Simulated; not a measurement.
# Single-point calculation, with input and output: Na3PS4

System: Na3PS4 (8 atoms in the cell).
Method: DFT, PBE, plane waves, PAW, no spin polarisation.

The structure derives from a Materials Project entry. The geometry comes from this level: PBE. It belongs to a series of runs on one base structure; here: volume +6%. Figures and captions count atoms from 1; the log counts them from 0 in places.

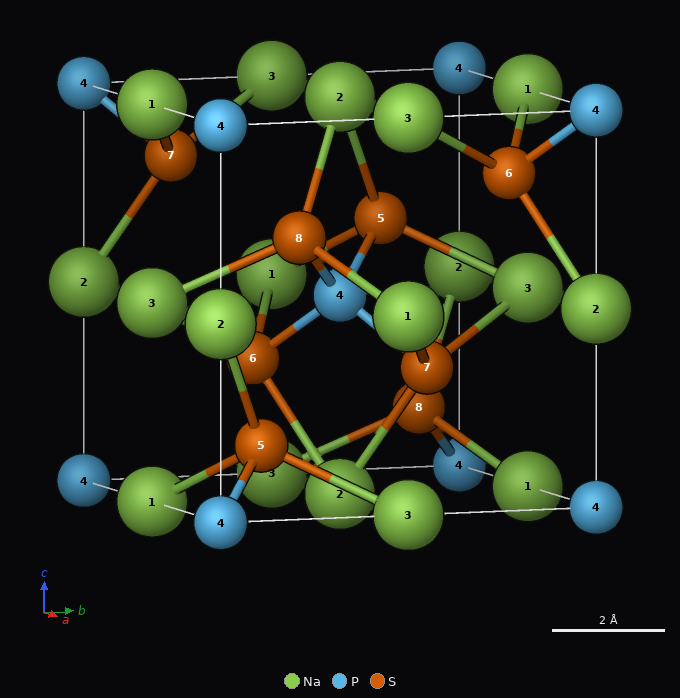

Fig. 1: The structure (ball-and-stick view of the cell 2 times as large as that of the calculation, set on its symmetry axes, seen slightly off an axis; atoms are numbered from 1 in the order of the input). An atom can appear more than once, as a periodic image. Near neighbours in the periodic cell (some may lie outside the picture): Na has 4 S at 2.94 Å; P has 4 S at 2.12 Å; S has 3 Na at 2.94 Å and 1 P at 2.12 Å.

### Summary

| quantity | value |
| --- | --- |
| outcome | converged |
| space group (tolerance 0.01 Å) | I-43m (217) |
| electrons treated | 56 |
| free energy | −8830.1772 eV |
| Fermi energy | 3.207 eV |
| gap on the k-point mesh | 2.12 eV |
| pressure | −2.47 GPa |
| largest force (length of the vector) | 0.588 eV/Å |
| hardware | 2 threads of Arm Neoverse V1, 24 GiB of memory available, shared host |
| wall time | 2.4 s (CPU time 4.6 s) |
| peak memory | 0.38 GiB |

### Input
```yaml
crystal:
  lattice:
    - [-3.5944204261, 3.5944204261, 3.5944204261]
    - [3.5944204261, -3.5944204261, 3.5944204261]
    - [3.5944204261, 3.5944204261, -3.5944204261]
  atoms:
    - { symbol: Na, position: [0.0, 0.5, 0.5] }
    - { symbol: Na, position: [0.5, 0.5, 0.0] }
    - { symbol: Na, position: [0.5, 0.0, 0.5] }
    - { symbol: P, position: [0.0, 0.0, 0.0] }
    - { symbol: S, position: [0.3398233902, 0.0, 0.0] }
    - { symbol: S, position: [0.6601766098, 0.6601766098, 0.6601766098] }
    - { symbol: S, position: [0.0, 0.0, 0.3398233902] }
    - { symbol: S, position: [0.0, 0.3398233902, 0.0] }
kpoints:
  mp_grid: { grid: [4, 4, 4] }
hamiltonian:
  xc: pbe
scf:
  occupations: { method: fixed }
  n_extra_bands: 6
output:
  forces: true
  stress: true
  eigenvalues: true
```

Command:
```bash
dft run input.yaml --threads 2 --pin off --max-ram 3686MiB --backend cpu --events-out ev --progress --plain --runs-dir out
```

### The program's output
```
scf.n_extra_bands = 6 over 28 filled bands (N_el = 56.0): the run solves 34 bands
Engine: dft, aarch64-unknown-linux-gnu
Pseudopotentials: kind: paw
Pseudopotential: Na, paw, valence charge 9, recommended cutoff 420 eV (normal), Na.paw
Pseudopotential: P, paw, valence charge 5, recommended cutoff 420 eV (normal), P.paw
Pseudopotential: S, paw, valence charge 6, recommended cutoff 420 eV (normal), S.paw
Functional definition: PBE
  parameter kappa = 0.804
  parameter beta = 0.06672455060314922
  exchange = pbe_x(kappa = kappa, mu = beta*pi^2/3)
  correlation = pbe_c(beta = beta)
Crystal: 8 atoms, lattice volume = 185.758 Å³
Basis set: ecut = 420 eV, 3589 PW (Γ), exchange–correlation on 90×90×90 points (8 copies of the dense FFT grid, shifted against one another)
Bands: 34, of which v1, the nominal top of the filled ones, is band 28 counted from 1 (27 counted from 0)
Symmetry: 24 space group operations
Space group: I-43m (ITA 217), of the structure as read, at distance tolerance 5.7e-5 Å
k-points: 8 of 64 (time reversal used)
Non-local potential: Na, projectors of the file, l = 0: 3, l = 1: 2, l = 2: 1
Non-local potential: P, projectors of the file, l = 0: 2, l = 1: 2, l = 2: 2
Non-local potential: S, projectors of the file, l = 0: 2, l = 1: 2, l = 2: 2
PAW form: soft (Blöchl's): semilocal exchange-correlation on the pseudo side does not see the compensation charge
PAW one-centre angular grid: Na, 110 points (default); XC on 64 Gauss nodes
PAW one-centre angular grid: P, 110 points (default); XC on 64 Gauss nodes
PAW one-centre angular grid: S, 110 points (default); XC on 64 Gauss nodes
Initial density: superposition of atomic densities (neutral atoms: chi_scale 0, normalization atom), corrected by the library's trained network
Initial wavefunctions: pseudopotential atomic-orbital guess
Functional: x = pbe(κ = 0.804, μ = 0.2195149727645171), c = pbe(β = 0.06672455060314922)
SCF iter   1: F=—  HF=-8830.179645 eV  |F-HF|=—  |Δ(HF+E_count)|=         —  Δρ=6.90e-4  dr2=2.96e-4  ethr=1.77e-3  ⟨swp⟩=5.0  Hψ=1029  notcnv=0  defer=27
preconditioner: auto → Resta (q_TF=auto, 2.234 Å⁻¹)  ε∞=3.8  [insulator: Δε(μ)=2.116 eV  Ē_g=9.279 eV  n_scr=42 (ndim 8)  ℏωp=15.4 eV  f_vac=0.007  ε∞_Penn≈3.8]
SCF iter   2: F=—  HF=-8830.176845 eV  |F-HF|=—  |Δ(HF+E_count)|=   2.80e-3  Δρ=4.37e-4  dr2=3.59e-4  ethr=5.29e-7  ⟨swp⟩=3.6  Hψ=685  notcnv=0  defer=29
SCF iter   3: F=—  HF=-8830.176967 eV  |F-HF|=—  |Δ(HF+E_count)|=   1.22e-4  Δρ=2.48e-4  dr2=5.99e-5  ethr=5.29e-7  ⟨swp⟩=2.0  Hψ=327  notcnv=0  defer=25
SCF iter   4: F=—  HF=-8830.177190 eV  |F-HF|=—  |Δ(HF+E_count)|=   2.23e-4  Δρ=6.75e-5  dr2=1.23e-5  ethr=1.07e-7  ⟨swp⟩=2.0  Hψ=473  notcnv=0  defer=24
SCF iter   5: F=—  HF=-8830.177189 eV  |F-HF|=—  |Δ(HF+E_count)|=   1.01e-6  Δρ=3.01e-5  dr2=3.52e-6  ethr=2.19e-8  ⟨swp⟩=2.5  Hψ=462  notcnv=0  defer=25
SCF iter   6: F=—  HF=-8830.177188 eV  |F-HF|=—  |Δ(HF+E_count)|=   6.83e-7  Δρ=1.18e-5  dr2=4.39e-7  ethr=6.29e-9  ⟨swp⟩=2.1  Hψ=326  notcnv=0  defer=25
SCF iter   7: F=-8830.177188 eV  HF=-8830.177188 eV  |F-HF|=3.85e-8  |Δ(HF+E_count)|=   1.17e-7  Δρ=3.14e-6  dr2=4.33e-8  ethr=1.79e-10  ⟨swp⟩=10.8  Hψ=1651  notcnv=0
SCF 1 converged in 7 iterations: F = -8830.177188 eV  dr2 = 4.33e-8
  greatest PAW one-centre occupation: 0.999 electrons in one spin orbital (limit 2), on the Na atom at site 1 (counted from 0), in its partial waves of l = 0
SCF converged after 7 iterations
Free energy (F): -8830.177188 eV
Harris-Foulkes:  -8830.177188 eV  (|F-HF|=3.85e-8)
Internal energy: -8830.177188 eV  (E = F + TS)
E sigma→0 (E₀):  -8830.177188 eV
Fermi energy:    3.207265 eV
--- Per-component energies (eV) ---
  E_band       = -701.783786
  E_kinetic    = 859.783267
  E_local      = -4659.635236  (includes V_loc(G=0)·N_el)
  E_nonlocal   = 490.820260
  E_hartree    = 1657.850393
  E_xc         = -567.805986
  E_vxc        = -561.837130  (∫ρ·V_xc dr)
  E_paw        = -3759.563835  (= ΣΔE_a)
  E_vpaw       = -146.612981  (= ΣTr[D̂ρ^β])
  E_aug_tail   = -0.000109  (compensation charges beyond the density's cutoff)
  E_ewald      = -2851.625941
  E_smearing   = -0.000000  (= −TS)
  E_closure    = 0.000000  (closes the sum)
  Σ components = -8830.177188   (vs F -8830.177188, Δ=0.00e0)
--- Forces (eV/Å), atoms counted from 1 ---
  atom   1  Na    -0.00000000    -0.00000000     0.00000000
  atom   2  Na    -0.00000000    -0.00000000    -0.00000000
  atom   3  Na    -0.00000000     0.00000000    -0.00000000
  atom   4  P      0.00000000     0.00000000    -0.00000000
  atom   5  S      0.33934091    -0.33934091    -0.33934091
  atom   6  S      0.33934091     0.33934091     0.33934091
  atom   7  S     -0.33934091    -0.33934091     0.33934091
  atom   8  S     -0.33934091     0.33934091    -0.33934091
  max |Σ_I F_I| component: 1.11e-16 eV/Å
--- Stress (GPa, compression-positive) ---
       -2.472907       0.000000      -0.000000
        0.000000      -2.472907      -0.000000
        0.000000      -0.000000      -2.472907
  P = ⅓ Tr σ = -2.4729 GPa (-24.729 kbar)
--- Band table (eV; the first three rows and the last of 8) ---
  k-point 0: bands = ["-47.9049", "-47.9034", "-47.9034", "-19.8501", "-19.8501", "-19.8501", "-19.8238", "-19.8238", "-19.8238", "-19.7875", "-19.7875", "-19.7875", "-11.2758", "-8.3717", "-8.3717", "-8.3717", "-4.6663", "-1.3599", "-1.3599", "-1.3599", "1.8279", "1.8279", "1.8806", "1.8806", "1.8806", "2.3759", "2.3759", "2.3759", "5.7763", "7.5486", "7.8278", "7.8278", "7.8278", "8.6449"]
  k-point 1: bands = ["-47.9047", "-47.9036", "-47.9034", "-19.8502", "-19.8465", "-19.8462", "-19.8279", "-19.8276", "-19.8238", "-19.7881", "-19.7876", "-19.7871", "-11.2295", "-8.4746", "-8.4161", "-8.3763", "-4.5453", "-1.4038", "-1.2320", "-1.0434", "1.2955", "1.5111", "1.6337", "2.0188", "2.1621", "2.1622", "2.5095", "2.5844", "6.3509", "6.9546", "7.3748", "7.6168", "8.0010", "8.6400"]
  k-point 2: bands = ["-47.9044", "-47.9039", "-47.9034", "-19.8504", "-19.8376", "-19.8371", "-19.8370", "-19.8366", "-19.8237", "-19.7888", "-19.7876", "-19.7866", "-11.1803", "-8.5787", "-8.4583", "-8.3809", "-4.4210", "-1.4448", "-1.0431", "-0.6846", "1.0230", "1.0918", "1.4109", "1.9167", "1.9398", "2.4746", "2.6282", "2.8793", "6.1648", "6.9592", "7.0379", "7.4708", "8.6264", "8.8681"]
  k-point 7: bands = ["-47.9044", "-47.9044", "-47.9029", "-19.8508", "-19.8508", "-19.8508", "-19.8236", "-19.8236", "-19.8236", "-19.7876", "-19.7876", "-19.7876", "-11.1112", "-8.5468", "-8.5468", "-8.5468", "-4.1980", "-0.7195", "-0.7195", "-0.7195", "0.3817", "0.3817", "1.3698", "1.3698", "1.3698", "3.2073", "3.2073", "3.2073", "5.3252", "7.3449", "7.3449", "7.3449", "8.7306", "8.7306"]
```

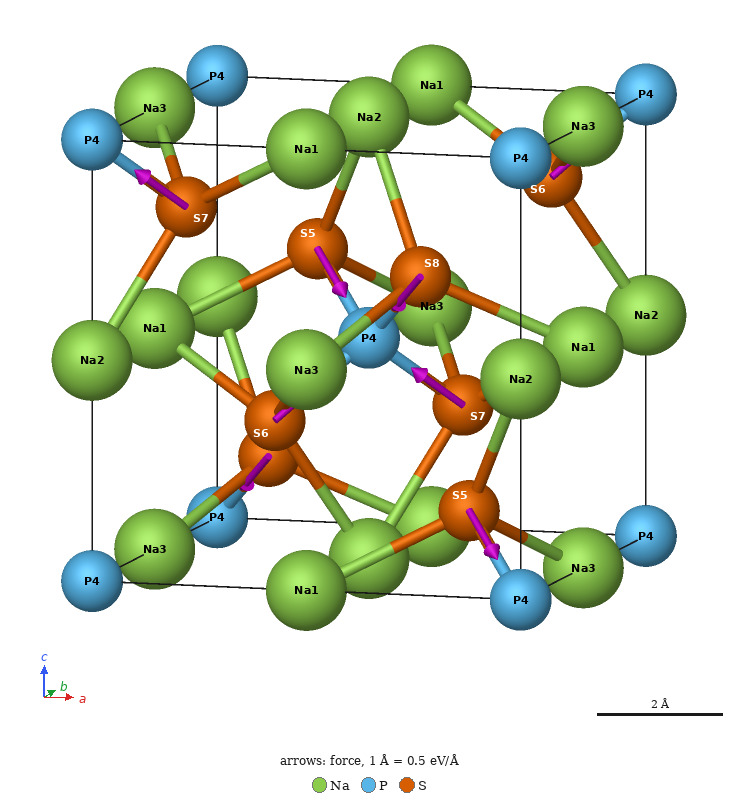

Fig. 2: Forces on the atoms as pink arrows (ball-and-stick view of the cell 2 times as large as that of the calculation, set on its symmetry axes, seen slightly off an axis; atoms are numbered from 1 in the order of the input). The largest act on all 4 S atoms (0.59 eV/Å). The geometry is not a stationary point of this energy.

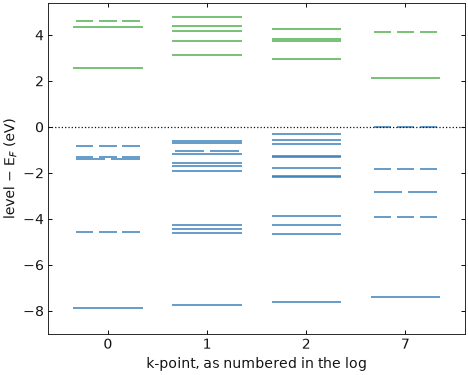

Fig. 3: Kohn–Sham levels near the Fermi level (dotted) at the few k-points that the log prints; levels within 0.02 eV of each other stand side by side. Among these points the highest filled and lowest empty levels are 2.12 eV apart, which is the gap on the mesh.
